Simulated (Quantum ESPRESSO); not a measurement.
## Energy of CuO along an even scaling of the cell

System: CuO (4 atoms in the cell).
Method: Kohn-Sham DFT of a periodic cell, r2SCAN, SG15 PBE 1.2, no spin polarisation (Quantum ESPRESSO 7.5).

The 7 runs differ only in the geometry, by an even scaling of the cell at fixed fractional positions. The structure derives from an entry of the Crystallography Open Database.

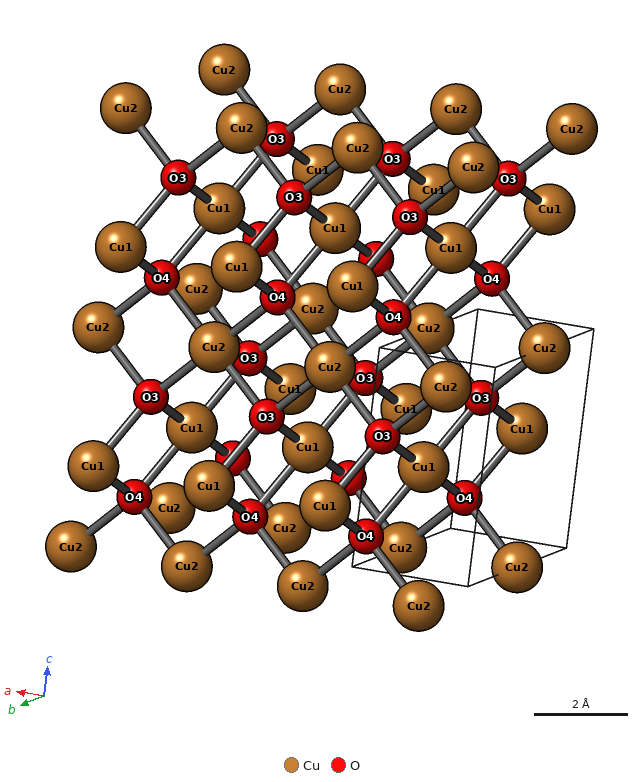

Figure 1. The structure of run 4 (ball-and-stick view of the cell of the calculation, repeated 3 × 2 × 2, seen at an oblique angle; atoms are numbered from 1 in the order of the input). An atom can appear more than once, as a periodic image.

### Input of run 4
```
&CONTROL
  calculation = 'scf'
  prefix = 'pwscf'
  outdir = './tmp'
  pseudo_dir = './pseudo'
  tstress = .true.
  disk_io = 'nowf'
/
&SYSTEM
  ibrav = 0
  nat = 4
  ntyp = 2
  ecutwfc = 88
  nbnd = 34
  input_dft = 'r2scan'
  occupations = 'smearing'
  smearing = 'fd'
  degauss = 0.00367493
  nosym = .true.
  nr1 = 36
  nr2 = 36
  nr3 = 60
/
&ELECTRONS
  conv_thr = 1d-08
  electron_maxstep = 120
  mixing_beta = 0.5
/
ATOMIC_SPECIES
Cu    63.5460 Cu_ONCV_PBE-1.2.upf
O     15.9990 O_ONCV_PBE-1.2.upf
CELL_PARAMETERS angstrom
   2.3418500000   -1.7113000000    0.0000000000
   2.3418500000    1.7113000000    0.0000000000
  -0.8500274268    0.0000000000    5.0578693947
ATOMIC_POSITIONS crystal
Cu     0.5000000000    0.0000000000    0.5000000000
Cu     0.0000000000    0.5000000000    0.0000000000
O      0.4184000000    0.5816000000    0.7500000000
O      0.5816000000    0.4184000000    0.2500000000
K_POINTS automatic
4 4 2 0 0 0
```

Command:
```bash
OMP_NUM_THREADS=1 mpirun -n 2 pw.x -nk 2 -in pw.in > pw.out
```

Lattice vectors (Å) and fractional positions of run 4:
```
   2.341850   -1.711300    0.000000
   2.341850    1.711300    0.000000
  -0.850027    0.000000    5.057869
Cu  0.500000 -0.000000  0.500000
Cu  0.000000  0.500000  0.000000
O   0.418400  0.581600  0.750000
O   0.581600  0.418400  0.250000
```

Run 5 differs from it as follows:
```diff
-   2.3418500000   -1.7113000000    0.0000000000
-   2.3418500000    1.7113000000    0.0000000000
-  -0.8500274268    0.0000000000    5.0578693947
+   2.3573593924   -1.7226334429    0.0000000000
+   2.3573593924    1.7226334429    0.0000000000
+  -0.8556569116    0.0000000000    5.0913661947
```

### Results, with one run withheld

| run | volume per atom (Å³) | free energy per atom, from the lowest run given (meV) | pressure (GPa) |
| --- | --- | --- | --- |
| 1 | 9.527 | 19.27 | 11.81 |
| 2 | 9.730 | 7.29 | 7.00 |
| 3 | 9.932 | 1.07 | 2.70 |
| 4 | 10.135 | 0.00 | −1.13 |
| 5 | 10.338 | ? | ? |
| 6 | 10.540 | 11.11 | −7.59 |
| 7 | 10.743 | 22.35 | −10.32 |

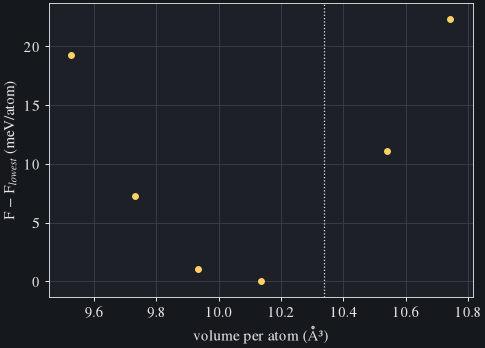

Figure 2. Free energy per atom of the runs given; the dotted line marks run 5.

Fit the runs given and predict run 5.

A cubic polynomial in V^(−2/3) (the Birch–Murnaghan form), fitted to the 6 runs given, misses them by at most 0.02 meV per atom. With x = V^(−2/3) − 0.21422 Å⁻², it reads F = −0.17688 − 63.425 x + 2.8621e+05 x² + 4.8632e+05 x³ (meV per atom). At run 5 it gives 3.53 meV per atom, and the run itself gives 3.51. The slope of the fit gives a pressure −dF/dV of −4.46 GPa there, and the run prints −4.55 GPa. The two needn't agree exactly: the fit is approximate, and the printed stress carries an error of its own. The fit has its minimum at 10.078 Å³ per atom, where V d²F/dV² gives 186 GPa. Cell shape and fractional positions are held, so this is the stiffness under even scaling; the relaxed bulk modulus wasn't computed.

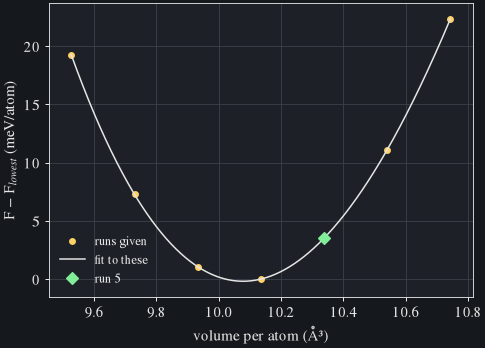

Figure 3. The fit and the withheld run.

### Some lines of the output (run 5)
```
[...]
     total energy              =    -794.29004952 Ry
     total energy              =    -794.29226715 Ry
     total energy              =    -794.29226941 Ry
     total energy              =    -794.29225390 Ry
     total energy              =    -794.29227395 Ry
     total energy              =    -794.29227283 Ry
     total energy              =    -794.29227384 Ry
     total energy              =    -794.29227390 Ry
     total energy              =    -794.29227389 Ry
     the Fermi energy is    11.9344 ev
!    total energy              =    -794.29227390 Ry
     The total energy is F=E-TS. E is the sum of the following terms:
     Computing stress (Cartesian axis) and pressure
          total   stress  (Ry/bohr**3)                   (kbar)     P=      -45.49
```

Notes: Further notes kept with the run: potentials made for another functional. Points of doubt noted for this run: coarse mesh; potentials made for another functional. The run has no spin polarisation, so a magnetic state may lie lower. The k-point mesh may be coarse for a cell of this size, so the results may not be converged.

Cost: 7 timed runs behind this (r2SCAN single point; inputs of 4 atoms) took 28 to 30 s of wall time each (median 28 s), on 2 MPI ranks of AMD EPYC 9R45 (Zen 5). The hosts were shared with other jobs.
